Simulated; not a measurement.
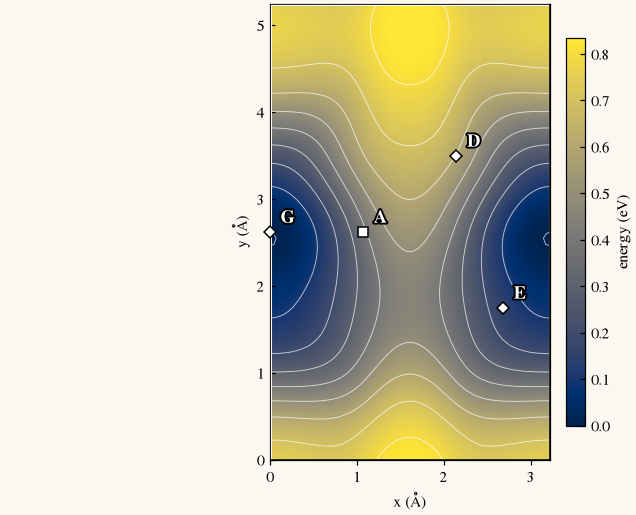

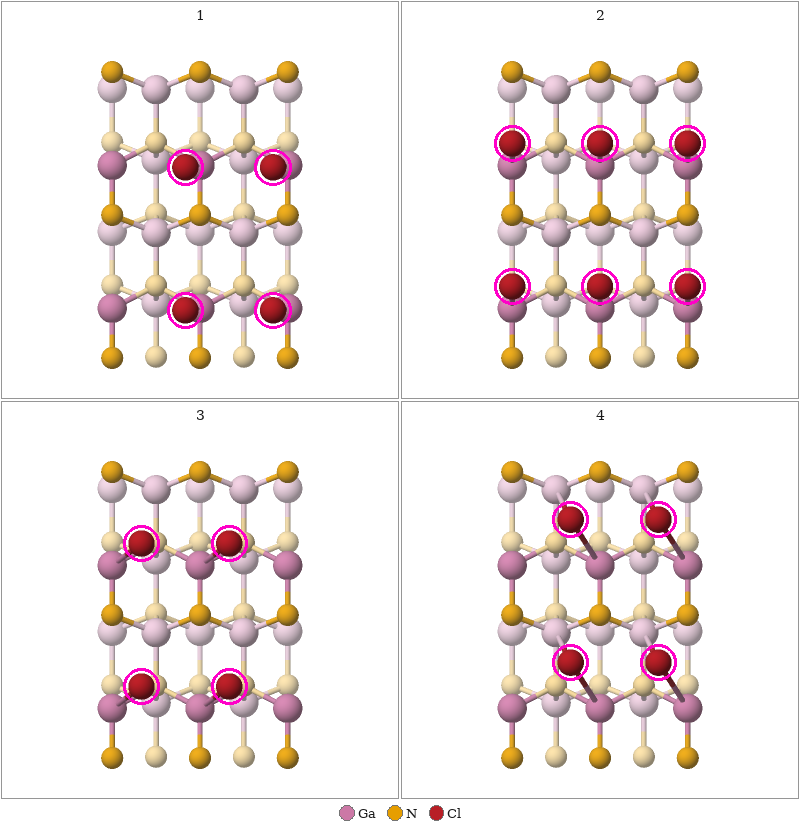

Cl on a GaN(100) slab cut from the P6_3mc phase, its upper half relaxed before the scan (8 atoms of substrate and one adsorbate in a 1 × 1 cell). 
- Cl is moved over the surface cell; relaxed at each place: the height of the adsorbate's atoms; substrate rigid; the origin of the map has the adsorbate above N8.
- Places are given modulo a cell vector. The map is drawn in real space over the plane of the surface.
- The scan uses a 6 × 6 grid; 24 points were computed and 12 follow by symmetry.
- All energies are given in eV relative to the lowest grid point.
- With one adsorbate in each 1 × 1 cell, its nearest image is 3.2 Å away, so neighbouring adsorbates interact.
- These are results of an electronic-structure code, DFT PBE, scalar-relativistic, plane waves, PAW, not measurements. Settings: cutoff 420 eV, k-mesh 8×5×1, gaussian smearing 0.05 eV, spin-polarised.

Drawn: a smooth colour map with a few white contour lines, the outline of one cell of the plane, lettered points. Between grid points the surface is interpolated. The numbered pictures are the structures at these points, in random order. Rings mark the moved atoms.

Question: Which structure belongs to which point?

Answer: A is structure 3: (2/6, 3/6) of the cell vectors [nearest 1 Ga at 2.59 Å], 0.38 eV; D is structure 4: (4/6, 4/6) of the cell vectors [nearest 1 N at 2.93 Å], 0.59 eV; E is structure 1: (5/6, 2/6) of the cell vectors [nearest 1 Ga at 2.38 Å], 0.15 eV; G is structure 2: (0/6, 3/6) of the cell vectors [nearest 1 Ga at 2.37 Å], 0.00 eV.

PAW datasets: the set soft_1.

Run time: the run behind this (9 atoms in its input) needed 42 min on 4 threads of Arm Neoverse V1. Launch command: `dft run input.yaml --threads 4 --pin off --max-ram 12288MiB --backend cpu --events-out ev --progress --plain --runs-dir out`. The host was shared, and the program was a development build.
